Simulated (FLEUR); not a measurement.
## A series of single points on ZrS

System: ZrS (Fm-3m, 2 atoms in the cell).
Method: Kohn-Sham DFT of a periodic cell, SCAN, all-electron, no spin polarisation (FLEUR MaX-R8.1 (later development tree)).

The 5 runs differ only in the geometry, by an even scaling of the cell at fixed fractional positions. The structure derives from an entry of the Crystallography Open Database.

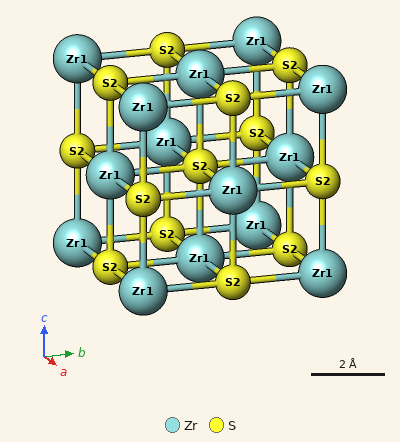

Figure 1. The structure of run 3 (ball-and-stick view of the cell 4 times as large as that of the calculation, set on its symmetry axes, seen slightly off an axis; atoms are numbered from 1 in the order of the input).

## Input of run 3
```
<?xml version="1.0" encoding="UTF-8" standalone="no"?>
<fleurInput fleurInputVersion="0.39">
   <comment>
      ZrS                                                                                                 
   </comment>
   <calculationSetup>
      <cutoffs Kmax="5.13" Gmax="15.9" GmaxXC="15.9" numbands="0"/>
      <scfLoop itmax="80" minDistance="0.0001" maxIterBroyd="30" imix="Anderson" alpha="0.05" precondParam="0.0" spinf="2.0" sdNocoIR="T"/>
      <coreElectrons ctail="F" frcor="F" kcrel="0" coretail_lmax="0"/>
      <xcFunctional name="LibXC" relativisticCorrections="F">
         <LibXCName exchange="mgga_x_scan" correlation="mgga_c_scan"/>
         <AuxGGA exchange="117" correlation="130"/>
      </xcFunctional>
      <magnetism jspins="1"/>
      <soc l_soc="F" theta="0.0" phi="0.0" spav="F"/>
      <expertModes spex="0" secvar="F"/>
      <geometryOptimization l_f="F" forcealpha="1.0" forcemix="BFGS" epsdisp="0.00001" epsforce="0.00001"/>
      <ldaU l_linMix="F" mixParam="0.05" spinf="1.0"/>
   </calculationSetup>
   <cell>
      <bzIntegration valenceElectrons="18.0" mode="hist" fermiSmearingEnergy="0.00183747">
         <kPointListSelection listName="default-1"/>
         <!-- k-points included here -->
         <xi:include xmlns:xi="http://www.w3.org/2001/XInclude" href="kpts.xml"> </xi:include>
      </bzIntegration>
      <!-- symmetry operations included here -->
      <xi:include xmlns:xi="http://www.w3.org/2001/XInclude" href="sym.xml"> </xi:include>
      <bulkLattice scale="1.0000000000">
         <bravaisMatrix>
            <row-1>    0.0000000000000000     4.9605310770749993     4.9605310770749993</row-1>
            <row-2>    4.9605310770749993     0.0000000000000000     4.9605310770749993</row-2>
            <row-3>    4.9605310770749993     4.9605310770749993     0.0000000000000000</row-3>
         </bravaisMatrix>
      </bulkLattice>
   </cell>
   <atomSpecies>
      <species name="Zirconium (Zr)" element="Zr" atomicNumber="40">
         <mtSphere radius="2.55" gridPoints="869" logIncrement="0.015"/>
         <atomicCutoffs lmax="10" lnonsphr="10"/>
         <electronConfig flipSpins="F">
            <coreConfig>(1s1/2) (2s1/2) (2p1/2) (2p3/2) (3s1/2) (3p1/2) (3p3/2) (3d3/2) (3d5/2)</coreConfig>
            <valenceConfig>(4s1/2) (4p1/2) (4p3/2) (5s1/2) (4d3/2) (4d5/2)</valenceConfig>
            <stateOccupation state="(4d3/2)" spinUp="0.400000" spinDown="0.400000"/>
            <stateOccupation state="(4d5/2)" spinUp="0.600000" spinDown="0.600000"/>
         </electronConfig>
         <energyParameters s="5" p="5" d="4" f="4"/>
         <lo type="SCLO" l="0" n="4" eDeriv="0"/>
         <lo type="SCLO" l="1" n="4" eDeriv="0"/>
         <lo type="SCLO" l="1" n="4" eDeriv="1"/>
         <lo type="SCLO" l="2" n="4" eDeriv="2"/>
         <lo type="SCLO" l="3" n="4" eDeriv="2"/>
      </species>
      <species name="Sulfur (S)" element="S" atomicNumber="16">
         <mtSphere radius="1.91" gridPoints="651" logIncrement="0.018"/>
         <atomicCutoffs lmax="8" lnonsphr="8"/>
         <electronConfig flipSpins="F">
            <coreConfig>(1s1/2) (2s1/2) (2p1/2) (2p3/2)</coreConfig>
            <valenceConfig>(3s1/2) (3p1/2) (3p3/2)</valenceConfig>
            <stateOccupation state="(3p1/2)" spinUp="0.666667" spinDown="0.666667"/>
            <stateOccupation state="(3p3/2)" spinUp="1.333333" spinDown="1.333333"/>
         </electronConfig>
         <energyParameters s="3" p="3" d="3" f="4"/>
         <lo type="SCLO" l="0" n="3" eDeriv="2"/>
         <lo type="SCLO" l="1" n="3" eDeriv="2"/>
         <lo type="SCLO" l="2" n="3" eDeriv="2"/>
         <lo type="SCLO" l="3" n="4" eDeriv="2"/>
      </species>
   </atomSpecies>
   <atomGroups>
      <atomGroup species="Zirconium (Zr)">
         <relPos label="                   1">.0000000000 .0000000000 .0000000000</relPos>
         <force calculate="T" relaxXYZ="TTT"/>
      </atomGroup>
      <atomGroup species="Sulfur (S)">
         <relPos label="                   2">1.000/2.000 1.000/2.000 1.000/2.000</relPos>
         <force calculate="T" relaxXYZ="TTT"/>
      </atomGroup>
   </atomGroups>
   <output dos="F" band="F" slice="F">
      <checks vchk="F" cdinf="F"/>
      <bandDOS minEnergy="-.5*Htr" maxEnergy="0.5*Htr" sigma="0.015" storeEVData="T"/>
      <vacuumDOS vacdos="F" integ="F" star="F" nstars="0" locx1="0.0" locy1="0.0" locx2="0.0" locy2="0.0" nstm="0" tworkf="0.0"/>
      <unfoldingBand unfoldBand="F" supercellX="1" supercellY="1" supercellZ="1"/>
      <plotting iplot="0" polar="F">
         <plot TwoD="T" vec1="  1.0  0.0  0.0" vec2="  0.0  1.0  0.0" vec3="  0.0  0.0  1.0" zero="  0.0  0.0  0.0" file="plot"/>
      </plotting>
      <chargeDensitySlicing numkpt="0" minEigenval="0.0" maxEigenval="0.0" nnne="0" pallst="F"/>
      <specialOutput eonly="F"/>
      <moessbauerParams electricFieldGradient="T" isomerShift="T" coreHyperfine="T" valenceHyperfine="T"/>
      <magneticCircularDichroism mcd="F" energyLo="-10.0" energyUp="0.0"/>
   </output>
  <!-- We include the file relax.xml here to enable relaxations (see documentation) -->
  <xi:include xmlns:xi="http://www.w3.org/2001/XInclude" href="relax.xml"> <xi:fallback/> </xi:include>
</fleurInput>
```

Command:
```bash
inpgen -f crystal.txt -profile fastHighL; fleur_MPI
```

Lattice vectors (Å) and fractional positions of run 3:
```
   0.000000    2.625000    2.625000
   2.625000    0.000000    2.625000
   2.625000    2.625000    0.000000
Zr  0.000000  0.000000  0.000000
S   0.500000  0.500000  0.500000
```

Run 4 has the same physical settings and fractional positions; its lattice vectors (Å) are:
```
   0.000000    2.659543    2.659543
   2.659543    0.000000    2.659543
   2.659543    2.659543    0.000000
```

## Results, with one run withheld

| run | volume per atom (Å³) | free energy per atom, from the lowest run given (meV) |
| --- | --- | --- |
| 1 | 17.003 | 12.66 |
| 2 | 17.364 | 1.35 |
| 3 | 18.088 | 0.00 |
| 4 | 18.811 | ? |
| 5 | 19.173 | 40.89 |

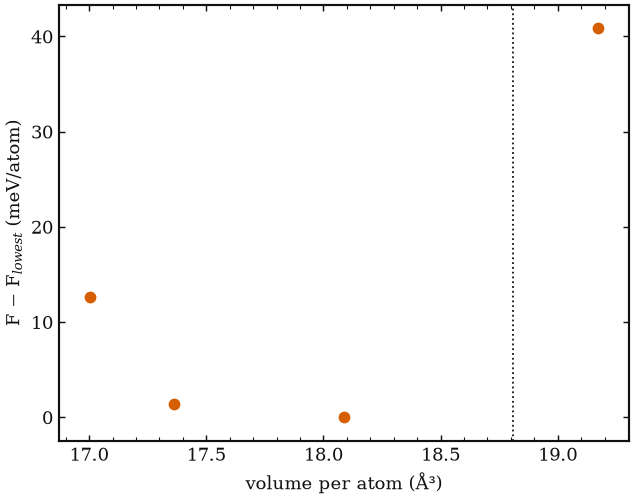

Figure 2. Free energy per atom of the runs given; the dotted line marks run 4.

Estimate the energy of run 4 from the others.

A quadratic polynomial in V^(−2/3) (the Birch–Murnaghan form), fitted to the 4 runs given, misses them by at most 0.06 meV per atom. With x = V^(−2/3) − 0.14627 Å⁻², it reads F = −2.291 − 1036.6 x + 8.1431e+05 x² (meV per atom). At run 4 it gives 22.24 meV per atom, and the run itself gives 22.20. The fit has its minimum at 17.760 Å³ per atom, where V d²F/dV² gives 141 GPa: the bulk modulus at this level, since symmetry fixes the shape and the positions.

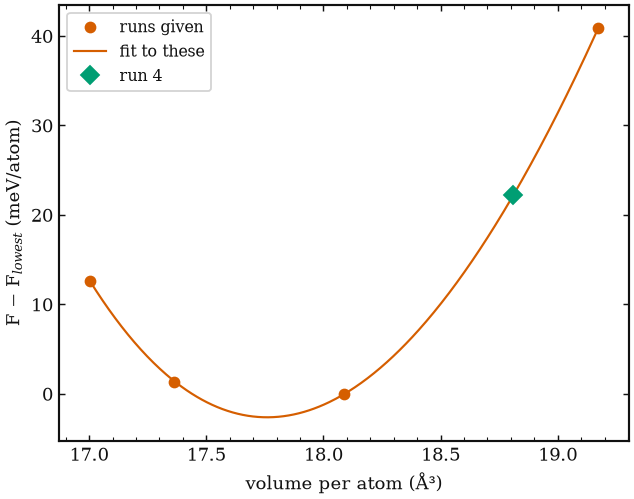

Figure 3. The fit and the withheld run.

## End of the output (run 4)
```
[...]
The functional 'Perdew, Burke & Ernzerhof' is a correlation functional, it belongs to the 'GGA' family and is defined in the reference(s):
[1] J. P. Perdew, K. Burke, and M. Ernzerhof.,  Phys. Rev. Lett. 77, 3865 (1996)
[2] J. P. Perdew, K. Burke, and M. Ernzerhof.,  Phys. Rev. Lett. 78, 1396 (1997)
 Using same functional for VXC and EXC

 Iteration:    12   Distance:       0.00304165 me/bohr^3
The functional 'Hammer, Hansen, and Norskov' is an exchange functional, it belongs to the 'GGA' family and is defined in the reference(s):
[1] B. Hammer, L. B. Hansen, and J. K. Nørskov.,  Phys. Rev. B 59, 7413 (1999)
The functional 'Perdew, Burke & Ernzerhof' is a correlation functional, it belongs to the 'GGA' family and is defined in the reference(s):
[1] J. P. Perdew, K. Burke, and M. Ernzerhof.,  Phys. Rev. Lett. 77, 3865 (1996)
[2] J. P. Perdew, K. Burke, and M. Ernzerhof.,  Phys. Rev. Lett. 78, 1396 (1997)
 Using same functional for VXC and EXC

 Iteration:    13   Distance:       0.00048093 me/bohr^3
The functional 'Hammer, Hansen, and Norskov' is an exchange functional, it belongs to the 'GGA' family and is defined in the reference(s):
[1] B. Hammer, L. B. Hansen, and J. K. Nørskov.,  Phys. Rev. B 59, 7413 (1999)
The functional 'Perdew, Burke & Ernzerhof' is a correlation functional, it belongs to the 'GGA' family and is defined in the reference(s):
[1] J. P. Perdew, K. Burke, and M. Ernzerhof.,  Phys. Rev. Lett. 77, 3865 (1996)
[2] J. P. Perdew, K. Burke, and M. Ernzerhof.,  Phys. Rev. Lett. 78, 1396 (1997)
 Using same functional for VXC and EXC

 Iteration:    14   Distance:       0.00034922 me/bohr^3
The functional 'Hammer, Hansen, and Norskov' is an exchange functional, it belongs to the 'GGA' family and is defined in the reference(s):
[1] B. Hammer, L. B. Hansen, and J. K. Nørskov.,  Phys. Rev. B 59, 7413 (1999)
The functional 'Perdew, Burke & Ernzerhof' is a correlation functional, it belongs to the 'GGA' family and is defined in the reference(s):
[1] J. P. Perdew, K. Burke, and M. Ernzerhof.,  Phys. Rev. Lett. 77, 3865 (1996)
[2] J. P. Perdew, K. Burke, and M. Ernzerhof.,  Phys. Rev. Lett. 78, 1396 (1997)
 Using same functional for VXC and EXC

 Iteration:    15   Distance:       0.00006860 me/bohr^3

 ********************************************************************
 Run finished successfully
 Stop message:
   all done
 ********************************************************************
```

Timing: 5 timed runs behind this (SCAN equation of state; inputs of 2 atoms) needed 77 s to 1.7 min of wall time each (median 92 s), on one thread of Arm Neoverse V2. The hosts were shared with other jobs, which can slow a run.
